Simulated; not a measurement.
Consider TiSi.

Input file:

```
crystal:
  lattice:
    - [3.798949, 0.0, 0.0]
    - [0.0, 1.806697, 2.139481]
    - [0.0, -1.806697, 2.139481]
  atoms:
    - { symbol: Ti, position: [0.0, 0.044836, 0.044836] }
    - { symbol: Si, position: [0.5, 0.556664, 0.556664] }
basis:
  ecutwfc: 420
kpoints:
  mp_grid: { grid: [12, 16, 16] }
hamiltonian:
  xc: lda
scf:
  occupations: { method: gaussian, width: 0.1 }
output:
  forces: true
  stress: true
  eigenvalues: true
  write_density: true
  write_potential: true
  elf: true
  volumetric_format: npy
relax:
  adjacent_minimum: "off"
  f_tol: 0.005
  max_steps: 80
  cell: { stress_tol: 0.05 }
```

Command:

```sh
dft run input.yaml --threads 1 --pin off --max-ram 2560MiB --backend cpu --events-out ev --progress --plain --runs-dir out
```

Below, planes, directions and counts refer to the conventional cell (a = 3.57 Å, b = 4.09 Å, c = 3.77 Å, α = 90.00°, β = 90.00°, γ = 90.00°).

The fields are those of the run's last geometry, not of the input's.

Space group Cmmm; a cell that goes back to a database of computed crystals (as listed there, or changed since), not necessarily the ambient phase; computed without spin polarisation.

These are results of DFT LDA, scalar-relativistic, plane waves, PAW, not measurements.

What can the converged valence pseudo-density and electron localisation function tell about the bonding?

Ti–Si (2.60 Å): ρ is about 0.3 e/Å³ halfway; the ELF peaks at about 0.75 in the valence shell of Si, 0.9 Å from its nucleus, and is about 0.35 at the midpoint.

Does the calculation make it a metal, or give it a gap?

It is gapless in this calculation (a metal or semimetal).

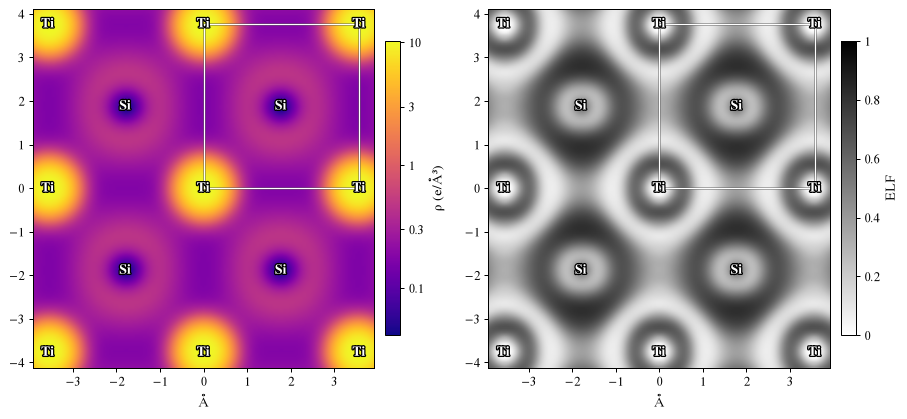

Computed valence pseudo-density and electron localisation function on the (010) plane of the conventional cell, in this order. 

Core electrons are frozen (PAW), and the valence fields are smoothed inside the atomic spheres.

A run of the LDA cell relaxation behind this (2 atoms in its input) took 50 s on one thread of AMD EPYC 9R45 (Zen 5), with a peak memory of 0.58 GiB. The host was shared, so the time is rough. The program was a development build.
